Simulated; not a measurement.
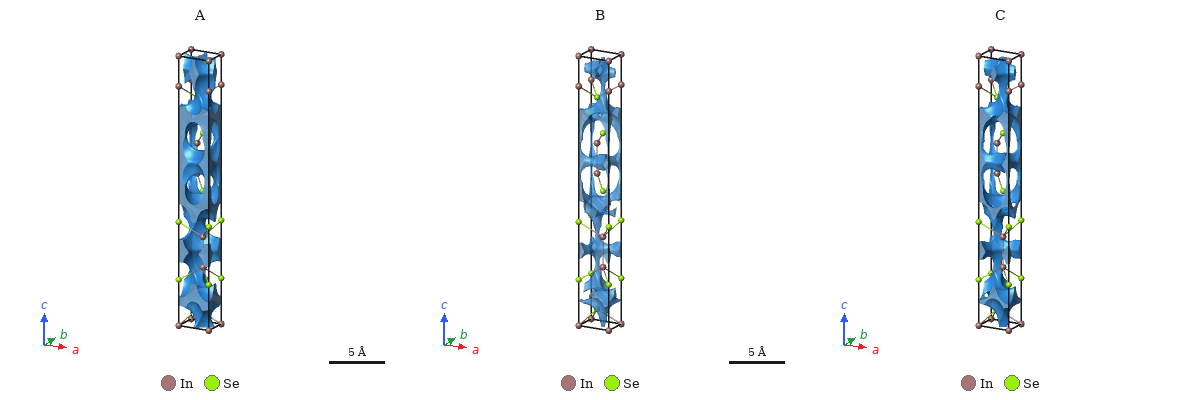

Three surfaces of the space that a probe's centre can reach in InSe (R3m, No. 160), computed for probe radii of 0.45, 0.65, 0.75 Å, in shuffled order. Pale faces close the region where the drawn box cuts it.

Atoms are hard spheres with covalent radii (Cordero): In 1.42 Å, Se 1.20 Å.

Origin of the cell: a calculation's input that goes back to an entry of the Crystallography Open Database (an earlier step may have relaxed or displaced it).

```xyz
12
Lattice="4.0000 0.0000 0.0000 -2.0000 3.4641 0.0000 0.0000 0.0000 24.9500" Properties=species:S:1:pos:R:3 pbc="T T T"
In    0.0000    0.0000    0.0000
In    2.0000    1.1547    5.5173
Se    0.0000    2.3094    1.2766
Se    0.0000    0.0000    4.2415
In    2.0000    1.1547    8.3167
In    0.0000    2.3094   13.8339
Se    0.0000    0.0000    9.5933
Se    2.0000    1.1547   12.5582
In    0.0000    2.3094   16.6333
In    0.0000    0.0000   22.1506
Se    2.0000    1.1547   17.9099
Se    0.0000    2.3094   20.8748
```

### Which panel belongs to which radius, and what does each show?

A: 0.45 Å, a three-dimensional network, 32 % of the volume. C: 0.65 Å, a three-dimensional network, 17 % of the volume. B: 0.75 Å, a three-dimensional network, 11 % of the volume. The larger the probe, the smaller the space left to it.
